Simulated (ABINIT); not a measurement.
# Hubbard response calculation, with input and output: Ni3Si (part 2 of 4)

The same run, continued: Ni3Si (Pm-3m, 4 atoms in the cell); Kohn-Sham DFT of a periodic cell, LDA-Teter, DFT+U, JTH PAW LDA v2.0, spin-polarised (ABINIT 10.8.3); cutoff 1115.67 eV, 4×4×4 k-mesh, cold smearing of 0.1 eV, collinear spins. The structure derives from an entry of the Crystallography Open Database. Some settings of this run were made unusual or wrong on purpose.

Geometry of the input (Å; fractional positions):
```
3.5420  0.0000  0.0000
0.0000  3.5420  0.0000
0.0000  0.0000  3.5420
Ni 0.5000  0.5000  0.0000
Ni 0.5000  0.0000  0.5000
Ni 0.0000  0.5000  0.5000
Si 0.0000  0.0000  0.0000
```

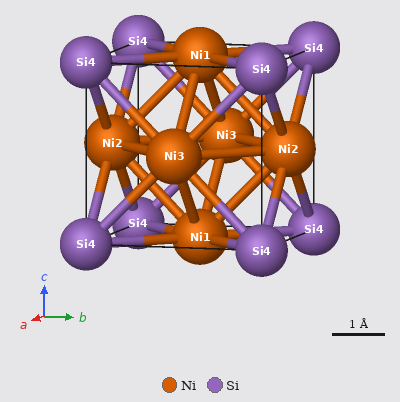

Figure 1. The input geometry (ball-and-stick view of the cell of the calculation, seen slightly off an axis; atoms are numbered from 1 in the order of the input). An atom can appear more than once, as a periodic image.

What the program printed, continued
```
 Cartesian components of stress tensor (hartree/bohr^3)
  sigma(1 1)=  6.39965663E-04  sigma(3 2)=  4.78117399E-09
  sigma(2 2)=  6.39552709E-04  sigma(3 1)= -6.60565701E-10
  sigma(3 3)=  6.58011161E-04  sigma(2 1)= -8.52710476E-10

--- !ResultsGS
iteration_state: {dtset: 1, }
comment   : Summary of ground state results
lattice_vectors:
- [  6.6934099,   0.0000000,   0.0000000, ]
- [  0.0000000,   6.6934099,   0.0000000, ]
- [  0.0000000,   0.0000000,   6.6934099, ]
lattice_lengths: [   6.69341,    6.69341,    6.69341, ]
lattice_angles: [ 90.000,  90.000,  90.000, ] # degrees, (23, 13, 12)
lattice_volume:   2.9987639E+02
convergence: {deltae:  4.080E-08, res2:  1.962E-04, residm:  1.742E-04, diffor: null, }
etotal    :  -5.17123064E+02
entropy   :   0.00000000E+00
fermie    :   4.18231281E-01
cartesian_stress_tensor: # hartree/bohr^3
- [  6.39965663E-04,  -8.52710476E-10,  -6.60565701E-10, ]
- [ -8.52710476E-10,   6.39552709E-04,   4.78117399E-09, ]
- [ -6.60565701E-10,   4.78117399E-09,   6.58011161E-04, ]
pressure_GPa:  -1.9001E+01
xred      :
- [  5.0000E-01,   5.0000E-01,   0.0000E+00, Ni]
- [  5.0000E-01,   0.0000E+00,   5.0000E-01, Ni]
- [  0.0000E+00,   5.0000E-01,   5.0000E-01, Ni]
- [  0.0000E+00,   0.0000E+00,   0.0000E+00, Si]
cartesian_forces: # hartree/bohr
- [ -1.03786114E-08,   9.17252063E-09,  -3.94226440E-08, ]
- [  9.03835843E-08,  -8.90752826E-08,   1.40316386E-07, ]
- [ -8.06046224E-08,   1.27508031E-07,   1.33940492E-07, ]
- [  5.99649552E-10,  -4.76052690E-08,  -2.34834234E-07, ]
force_length_stats: {min:   4.17851118E-08, max:   2.39611641E-07, mean:   1.68079100E-07, }
...

 Integrated electronic and magnetization densities in atomic spheres:
 ------------------------------------------------------------------------------------------------------------
 Radius=ratsph(iatom), smearing ratsm=  0.0000. Diff(up-dn)=approximate z local magnetic moment.
    Atom    Radius    up_density   dn_density  Total(up+dn)  Diff(up-dn)
    1 Ni   1.81432     8.013402     7.857043     15.870445     0.156359
    2 Ni   1.81432     7.936167     7.935660     15.871827     0.000507
    3 Ni   1.81432     7.936442     7.936022     15.872464     0.000420
    4 Si   1.90945     0.742587     0.749877      1.492464    -0.007290
 ------------------------------------------------------------------------------------------------------------
  Sum:                24.628598    24.478601     49.107199     0.149996
 Total magnetization (from the atomic spheres):                0.149996
 Total magnetization (exact up - dn):                          0.110758

 ---------- DFT+U DATA ---------------------------------------------------

 ====== For Atom     1, occupations for correlated orbitals. lpawu =   2

 Atom   1. Occ. for lpawu and for spin  1 =   3.85160
 Atom   1. Occ. for lpawu and for spin  2 =   3.68852
 => On atom   1,  local Mag. for lpawu is       -0.163073

 == Occupation matrix for correlated orbitals:

 Occupation matrix for spin  1
     0.76152   -0.00000    0.00000    0.00000   -0.00000
    -0.00000    0.75122    0.00000   -0.00000   -0.00000
     0.00000    0.00000    0.81186    0.00000    0.00001
     0.00000   -0.00000    0.00000    0.75122    0.00000
    -0.00000   -0.00000    0.00001    0.00000    0.77578

 Occupation matrix for spin  2
     0.73990   -0.00000    0.00000    0.00000   -0.00000
    -0.00000    0.69736    0.00000   -0.00000   -0.00000
     0.00000    0.00000    0.79801    0.00000    0.00001
     0.00000   -0.00000    0.00000    0.69741    0.00000
    -0.00000   -0.00000    0.00001    0.00000    0.75584

 ====== For Atom     2, occupations for correlated orbitals. lpawu =   2

 Atom   2. Occ. for lpawu and for spin  1 =   3.77254
 Atom   2. Occ. for lpawu and for spin  2 =   3.76949
 => On atom   2,  local Mag. for lpawu is       -0.003046

 == Occupation matrix for correlated orbitals:

 Occupation matrix for spin  1
     0.72398   -0.00000   -0.00000    0.00000    0.00000
    -0.00000    0.73852    0.00000   -0.00000    0.00000
    -0.00000    0.00000    0.77115   -0.00000    0.01717
     0.00000   -0.00000   -0.00000    0.74653   -0.00000
     0.00000    0.00000    0.01717   -0.00000    0.79235

 Occupation matrix for spin  2
     0.73303    0.00000   -0.00000    0.00000    0.00000
     0.00000    0.71041    0.00000    0.00000    0.00000
    -0.00000    0.00000    0.77794    0.00000    0.01683
     0.00000    0.00000    0.00000    0.75274   -0.00000
     0.00000    0.00000    0.01683   -0.00000    0.79537

 ====== For Atom     3, occupations for correlated orbitals. lpawu =   2

 Atom   3. Occ. for lpawu and for spin  1 =   3.77270
 Atom   3. Occ. for lpawu and for spin  2 =   3.76976
 => On atom   3,  local Mag. for lpawu is       -0.002932

 == Occupation matrix for correlated orbitals:

 Occupation matrix for spin  1
     0.72402    0.00000   -0.00000    0.00000   -0.00000
     0.00000    0.74657   -0.00000    0.00000    0.00000
    -0.00000   -0.00000    0.77119    0.00000   -0.01715
     0.00000    0.00000    0.00000    0.73854    0.00000
    -0.00000    0.00000   -0.01715    0.00000    0.79239

 Occupation matrix for spin  2
     0.73308    0.00000    0.00000   -0.00000    0.00000
     0.00000    0.75278   -0.00000   -0.00000    0.00000
     0.00000   -0.00000    0.77798    0.00000   -0.01683
    -0.00000   -0.00000    0.00000    0.71051    0.00000
     0.00000    0.00000   -0.01683    0.00000    0.79541

 ---------- calculate U, (J) start ----------

 All pawujat  ok and equal to   1
 macro_uj=4 and nspden=2, Hunds J determination -- L. MacEnulty August 2021

*********************************************************************
************************  Linear Response J  ************************

 Info printed for perturbed atom:    1

  Perturbations         Magnetizations
 --------------- -----------------------------
    beta  [eV]     Unscreened      Screened
 --------------- -----------------------------
   0.0000000000  -0.0000254695  -0.0000254695
  -0.1000000000   0.0443543014   0.1592841077

                    Scalar response functions:
                    Chi0 [eV^-1]:     -0.98622
                    Chi [eV^-1]:      -1.59310

 The scalar J from the two-point regression scheme is   0.38627 eV.
*********************************************************************
*********************************************************************
Note: For more reliable linear regressions of the response
matrices, it is advised that you have more than two points.
See the LRUJ protocol for more information.

 URES      ii    nat       r_max    U(J)[eV]   U_ASA[eV]   U_inf[eV]
 URES       1      3     4.73300     0.30587     0.24598     0.23796
 URES       2     24    11.59330     0.37673     0.30297     0.29309
 URES       3     81    15.69740     0.38512     0.30971     0.29962
 URES       4    192    23.18670     0.38717     0.31136     0.30121

 ---------- calculate U, (J) end --------------

================================================================================

 ----iterations are completed or convergence reached----

 Mean square residual over all n,k,spin=   14.991E-08; max=  17.418E-05
 reduced coordinates (array xred) for    4 atoms
       0.500000000000      0.500000000000      0.000000000000
       0.500000000000      0.000000000000      0.500000000000
       0.000000000000      0.500000000000      0.500000000000
       0.000000000000      0.000000000000      0.000000000000
 rms dE/dt=  7.5796E-07; max dE/dt=  1.1380E-06; dE/dt below (all hartree)
    1       0.000000195829     -0.000000058187     -0.000000169978
    2      -0.000000478614      0.000000599425     -0.000001373045
    3       0.000000665880     -0.000000850256     -0.000001330369
    4       0.000000122347      0.000000321850      0.000001137992

 cartesian coordinates (angstrom) at end:
    1      1.77100000000000     1.77100000000000     0.00000000000000
    2      1.77100000000000     0.00000000000000     1.77100000000000
    3      0.00000000000000     1.77100000000000     1.77100000000000
    4      0.00000000000000     0.00000000000000     0.00000000000000

 cartesian forces (hartree/bohr) at end:
    1     -0.00000001037861     0.00000000917252    -0.00000003942264
    2      0.00000009038358    -0.00000008907528     0.00000014031639
    3     -0.00000008060462     0.00000012750803     0.00000013394049
    4      0.00000000059965    -0.00000004760527    -0.00000023483423
 frms,max,avg= 1.0632007E-07 2.3483423E-07  -1.888E-08 -4.793E-10  6.482E-08 h/b

 cartesian forces (eV/Angstrom) at end:
    1     -0.00000053368966     0.00000047166998    -0.00000202719386
    2      0.00000464771077    -0.00000458043519     0.00000721535869
    3     -0.00000414485634     0.00000655672657     0.00000688749701
    4      0.00000003083522    -0.00000244796135    -0.00001207566183
 frms,max,avg= 5.4671977E-06 1.2075662E-05  -9.708E-07 -2.465E-08  3.333E-06 e/A
 length scales=  1.000000000000  1.000000000000  1.000000000000 bohr
              =  0.529177210544  0.529177210544  0.529177210544 angstroms
 Fermi (or HOMO) energy (hartree) =   0.41823   Average Vxc (hartree)=  -0.48654
 Magnetization (Bohr magneton)=  1.10758197E-01
 Total spin up =  2.90553791E+01   Total spin down =  2.89446209E+01
 Eigenvalues (hartree) for nkpt=  36  k points, SPIN UP:
 kpt#   1, nband= 36, wtk=  0.01563, kpt=  0.0000  0.0000  0.0000 (reduced coord)
  -3.34777   -3.34362   -3.34290   -1.91014   -1.91014   -1.90855   -1.90572   -1.90549
  -1.90547   -1.90312   -1.89962   -1.89960   -0.01405    0.24069    0.26961    0.27211
   0.28698    0.28699    0.28887    0.35592    0.35977    0.35979    0.38512    0.38523
   0.38524    0.39033    0.39405    0.40346    0.41199    0.41201    0.41698    0.57871
   0.64362    0.64468    0.79144    0.79166
      occupation numbers for kpt#   1
   1.00000    1.00000    1.00000    1.00000    1.00000    1.00000    1.00000    1.00000
   1.00000    1.00000    1.00000    1.00000    1.00000    1.00000    1.00000    1.00000
   1.00000    1.00000    1.00000    1.00000    1.00000    1.00000    1.00000    1.00000
   1.00000    1.00000    1.00000    1.00000    1.03978    1.04017    0.71516    0.00000
   0.00000    0.00000    0.00000    0.00000
 prteigrs : prtvol=0 or 1, do not print more k-points.

 Eigenvalues (hartree) for nkpt=  36  k points, SPIN DOWN:
 kpt#   1, nband= 36, wtk=  0.01563, kpt=  0.0000  0.0000  0.0000 (reduced coord)
  -3.34365   -3.34274   -3.34058   -1.90678   -1.90654   -1.90651   -1.90521   -1.90356
  -1.90356   -1.89876   -1.89873   -1.89701   -0.01461    0.24255    0.27227    0.27391
   0.29066    0.29170    0.29170    0.36125    0.36127    0.36461    0.38454    0.38454
   0.38470    0.39480    0.39739    0.40737    0.41659    0.42007    0.42008    0.57975
   0.64504    0.64576    0.79103    0.79104
      occupation numbers for kpt#   1
   1.00000    1.00000    1.00000    1.00000    1.00000    1.00000    1.00000    1.00000
   1.00000    1.00000    1.00000    1.00000    1.00000    1.00000    1.00000    1.00000
   1.00000    1.00000    1.00000    1.00000    1.00000    1.00000    1.00000    1.00000
   1.00000    1.00000    1.00000    1.00033    0.79993    0.09890    0.09729    0.00000
   0.00000    0.00000    0.00000    0.00000
 prteigrs : prtvol=0 or 1, do not print more k-points.

--- !EnergyTerms
iteration_state     : {dtset: 1, }
comment             : Components of total free energy in Hartree
kinetic             :  8.84261341084759E+01
hartree             :  1.45224734269947E+02
xc                  : -2.22108491998619E+01
Ewald energy        : -3.12794308692021E+02
psp_core            :  1.33957264078086E+01
local_psp           : -4.12853497656494E+02
PAW spherical_terms : -1.63105263481713E+01
internal            : -5.17122587110316E+02
'-kT*entropy'       :  4.34885120167337E-06
total_energy        : -5.17122582761465E+02
total_energy_eV     : -1.40716223360415E+04
...

--- !EnergyTermsDC
iteration_state     : {dtset: 1, }
comment             : '"Double-counting" decomposition of free energy'
band_energy         : -4.36479242804668E+01
Ewald energy        : -3.12794308692021E+02
psp_core            :  1.33957264078086E+01
xc_dc               : -1.39700464754653E+02
PAW spherical_terms : -3.43760968922880E+01
internal            : -5.17123068211620E+02
'-kT*entropy'       :  4.34885120167337E-06
total_energy_dc     : -5.17123063862769E+02
total_energy_dc_eV  : -1.40716354274749E+04
...

--- !EnergyTermsWithPAWCore
iteration_state     : {dtset: 1, }
comment             : 'Components of total free energy, including PAW core contributions'
Total energy        : -4.84420330724692E+03
Total energy DC     : -4.84420378834823E+03
Total energy (eV)   : -1.31817487247555E+05
Total energy DC (eV): -1.31817500338988E+05
...

 Cartesian components of stress tensor (hartree/bohr^3)
  sigma(1 1)=  6.39965663E-04  sigma(3 2)=  4.78117399E-09
  sigma(2 2)=  6.39552709E-04  sigma(3 1)= -6.60565701E-10
  sigma(3 3)=  6.58011161E-04  sigma(2 1)= -8.52710476E-10

-Cartesian components of stress tensor (GPa)         [Pressure= -1.9001E+01 GPa]
- sigma(1 1)=  1.88284398E+01  sigma(3 2)=  1.40666995E-04
- sigma(2 2)=  1.88162903E+01  sigma(3 1)= -1.94345139E-05
- sigma(3 3)=  1.93593567E+01  sigma(2 1)= -2.50876083E-05

================================================================================
== DATASET  2 ==================================================================

--- !DatasetInfo
iteration_state: {dtset: 2, }
dimensions: {natom: 4, nkpt: 36, mband: 36, nsppol: 2, nspinor: 1, nspden: 2, mpw: 3771, }
cutoff_energies: {ecut:  41.0, pawecutdg:  63.0, }
electrons: {nelect:   5.80000000E+01, charge:   0.00000000E+00, occopt:   4.00000000E+00, tsmear:   3.67493222E-03, }
meta: {optdriver: 0, ionmov: 0, optcell: 0, iscf: 17, paral_kgb: 0, }
...

 Exchange-correlation functional for the present dataset will be:
  LDA: new Teter (4/93) with spin-polarized option - ixc=1
  S. Goedecker, M. Teter, J. Huetter, PRB 54, 1703 (1996)

 Real(R)+Recip(G) space primitive vectors, cartesian coordinates (Bohr,Bohr^-1):
 R(1)=  6.6934099  0.0000000  0.0000000  G(1)=  0.1494007  0.0000000  0.0000000
 R(2)=  0.0000000  6.6934099  0.0000000  G(2)=  0.0000000  0.1494007  0.0000000
 R(3)=  0.0000000  0.0000000  6.6934099  G(3)=  0.0000000  0.0000000  0.1494007
 Unit cell volume ucvol=  2.9987639E+02 bohr^3
 Angles (23,13,12)=  9.00000000E+01  9.00000000E+01  9.00000000E+01 degrees

 Coarse grid specifications (used for wave-functions):

 getcut: wavevector=  0.0000  0.0000  0.0000  ngfft=  40  40  40
         ecut(hartree)=     41.000   => boxcut(ratio)=   2.07327

 Fine grid specifications (used for densities):

 getcut: wavevector=  0.0000  0.0000  0.0000  ngfft=  48  48  48
         ecut(hartree)=     63.000   => boxcut(ratio)=   2.00705
--------------------------------------------------------------------------------

-inwffil : will read wavefunctions from disk file runi_DS2_WFK

 ******************************************
 DFT+U Method used: FLL
 ******************************************

================================================================================

--- !BeginCycle
iteration_state: {dtset: 2, }
solver: {iscf: 17, nstep: 75, nline: 4, wfoptalg: 10, }
tolerances: {tolvrs: 1.00E-03, }
...
```

Time and hardware: the ABINIT run behind this (4 atoms in its input) took 28 min (wall time) on one thread of AMD EPYC 7R43 (Zen 3). The host was shared with other jobs, which can slow a run.
